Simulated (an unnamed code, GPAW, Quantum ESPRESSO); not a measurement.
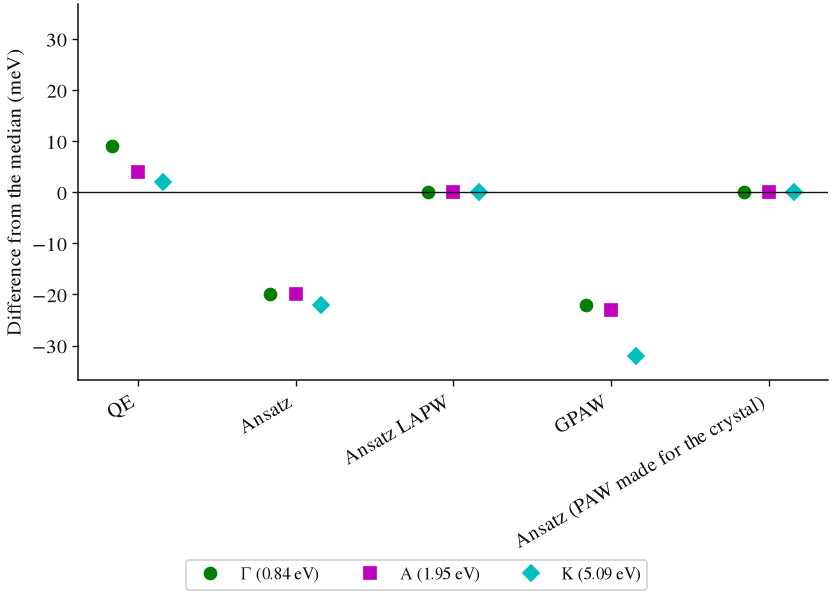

Lowest conduction level at each named k point, counted from the valence-band top at Γ, for ZnO, space group P6_3/mmc, 4 atoms in the cell; a = 3.288 Å, c = 7.130 Å (hexagonal axes). Five runs by three programs used PBE (no spin polarisation, no spin-orbit coupling) on the same cell and 9×9×4 k mesh. The plot shows each result less the median of the plane-wave and all-electron runs, which the legend gives.

Q: How well do the programs agree?

A: The plane-wave and all-electron programs (unnamed code, GPAW, unnamed-code LAPW, the unnamed code (PAW made for the crystal) and Quantum ESPRESSO) agree within 34 meV at these points; their potentials differ as well, also in the shells treated as valence.

| program | kind | valence electrons | Γ (eV) | A (eV) | K (eV) |
| --- | --- | --- | --- | --- | --- |
| Quantum ESPRESSO | plane waves | 52 | 0.853 | 1.958 | 5.088 |
| unnamed code | plane waves | 36 | 0.824 | 1.934 | 5.064 |
| unnamed-code LAPW | all-electron | – | 0.844 | 1.954 | 5.086 |
| GPAW | plane waves | 36 | 0.822 | 1.931 | 5.054 |
| unnamed code (PAW made for the crystal) | all-electron | – | 0.844 | 1.954 | 5.086 |

Settings. SSSP 1.3 efficiency PBE, 748 eV cutoff, Fermi-Dirac smearing of 0.05 eV (Quantum ESPRESSO 7.5). Unnamed-code PAW, 420 eV cutoff, Fermi-Dirac smearing of 0.05 eV (unnamed code). all-electron LAPW, Fermi-Dirac smearing of 0.05 eV (unnamed code). GPAW PAW data sets (gpaw-data 1.2.1), 800 eV cutoff, Fermi-Dirac smearing of 0.05 eV (GPAW 26.7.0). PAW data sets made for the crystal, fixed occupations (unnamed code).

LDA, GGA and most meta-GGA functionals understate gaps. The usual form of ZnO is wurtzite.

Time and hardware: runs behind this (inputs of 4 atoms), on various Arm Neoverse and Intel Xeon processors. Among them: PBE single point in the unnamed code (2 runs), 1.5 to 29 s each on 2 threads. The times give a sense of scale. The hosts were shared, so the times are rough. The unnamed code was a development build.
